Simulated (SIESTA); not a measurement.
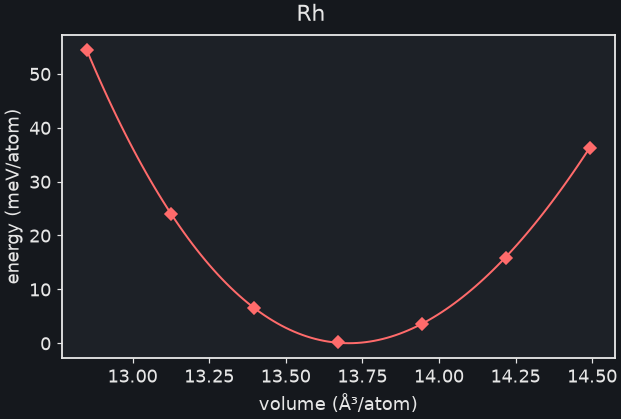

Plotted: energy against volume for Rh, space group Fm-3m (No. 225).

Structure:
```
CELL_PARAMETERS angstrom
0.00000 1.89785 1.89785
1.89785 0.00000 1.89785
1.89785 1.89785 0.00000
ATOMIC_POSITIONS crystal
Rh 0.00000 0.00000 0.00000
```

Computed with SIESTA 5.4.2: DFT in numerical atomic orbitals with pseudopotentials, no spin polarisation; energies at scaled volumes of the given cell, shape and fractions fixed, counted from the fit's minimum, third-order Birch-Murnaghan fit. Level: PBEsol.

k mesh 12×12×12; occupations Fermi–Dirac; smearing width 0.05 eV; potentials PseudoDojo 0.4 standard, converted to PSML, two zetas on semicore shells; program settings basis DZP, mesh cutoff 800 Ry.

From this curve and the settings, what does the calculation give for the pressure at the same points?

The pressure falls from 21.86 GPa at volume 12.85 Å³/atom to −14.00 GPa at 14.49 Å³/atom, and changes sign near 13.71 Å³/atom.

```tsv
volume (Å³/atom)	pressure (GPa)
12.85	21.86
13.12	13.87
13.40	6.80
13.67	0.76
13.94	-4.50
14.22	-9.79
14.49	-14.00
```

Caveats: mulliken charges mean little with such far-reaching orbitals.

Cost: the PBEsol equation of state behind this took 4.3 min on one thread of Intel Xeon Platinum 8488C (Sapphire Rapids). The host was shared, so the time is rough.
